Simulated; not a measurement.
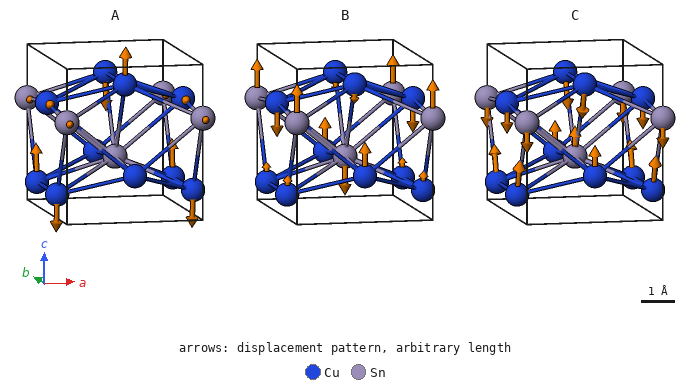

Three optical modes of a crystal of Cu₃Sn at the zone centre, in no order. Displacements are drawn as orange arrows; their common scale and sign are arbitrary. Style: ball-and-stick. Shown: the cell of the calculation, slightly off an axis.

All numbers below come from an electronic-structure code, DFT PBEsol, scalar-relativistic, plane waves, PAW. (plane-wave cutoff 420 eV; k-point mesh 8 × 8 × 8; occupations fermi dirac; smearing width 0.15 eV; no spin polarisation)

The frequencies depend somewhat on the k-mesh and the smearing.

Q: Rank the modes by frequency, softest first.

A: B (103 cm⁻¹), A (159 cm⁻¹), C (196 cm⁻¹). B, A_g: Atoms of one kind move against one another, with no net shift of any sublattice; the kinetic energy is shared as Sn 66 %, Cu 34 %. A, B₃g: Atoms of one kind move against one another, with no net shift of any sublattice; the kinetic energy is shared as Cu 95 %, Sn 5 %. C, A_g: Atoms of one kind move against one another, with no net shift of any sublattice; the kinetic energy is shared as Cu 73 %, Sn 27 %. The crystal is metallic in this run.

The PBEsol phonon run behind this took 17 min of wall time on 4 threads of AMD EPYC 7R43 (Zen 3), with a peak memory of 4.8 GiB. Command: `dft run input.yaml --threads 4 --pin off --max-ram 12288MiB --backend cpu --events-out ev --progress --plain --runs-dir out`. The host was shared, and the program was a development build.
